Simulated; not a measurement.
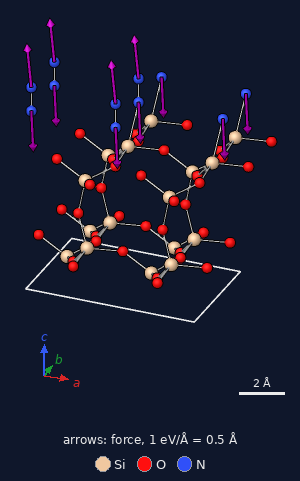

Starting geometry of a slab of composition Si4N2O7 (cut from the I-42d phase) with the computed forces as purple arrows. Style: ball-and-stick. Shown: the 2 × 2 repeat of the cell, outlined in the plane, without the vacuum, slightly off an axis.

Case: N2 put at a bridge O-O site. The slab is the (1 0 1) face of SiO2 with N2 on it. 5 atoms are held fixed.

All numbers below come from an electronic-structure code, DFT PBE, scalar-relativistic, plane waves, PAW. Set-up: plane-wave cutoff 420 eV; k-point mesh 6 × 6 × 1; occupations gaussian; smearing width 0.05 eV; no spin polarisation; dipole correction; atoms relaxed in a fixed cell; force threshold 0.03 eV/Å; at most 70 steps.

### Is this structure relaxed? If not, where do the atoms go?

It isn't relaxed: the largest force vector, on an N atom, is 4.30 eV/Å. The final displacements have little in common with the starting forces (cosine between the two patterns −0.06). An N atom moves most: 1.68 Å at 75° to the normal (−c side). By element the largest moves are N 1.68 Å, O 0.12 Å, Si 0.06 Å. The cell stays as it was. Among the contacts that change: N–Si 2.037 → 1.837 Å, N–N 1.100 → 1.165 Å, O–Si 1.649 → 1.611 Å, O–Si 1.632 → 1.607 Å. Among the angles between lasting bonds that change: Si–N–N 157.3° → 131.4°, O–Si–N 132.8° → 111.0°, O–Si–N 82.5° → 103.6°. Over 13 accepted moves (15 points after the start) the energy falls by 0.618 eV per cell of the calculation. Largest force component: 4.3 eV/Å at the start, 0.028 eV/Å at the end. The line search rejected the trial step at point 10 of the run, counted from 0. 1 step only repeated the SCF at the same geometry. The forces were under the threshold at step 11, but the run went on from there.

Limits of the set-up: the periodic images lie only 5.0 Å apart, so the values are limited by the cell's size.

Time and hardware: the PBE relaxation behind this (13 atoms in its input) took 11 min on 2 threads of Arm Neoverse V2, with a peak memory of 0.93 GiB. The command was `dft run input.yaml --threads 2 --pin off --max-ram 5120MiB --backend cpu --events-out ev --progress --plain --runs-dir out`. The host was shared, and the program was a development build.
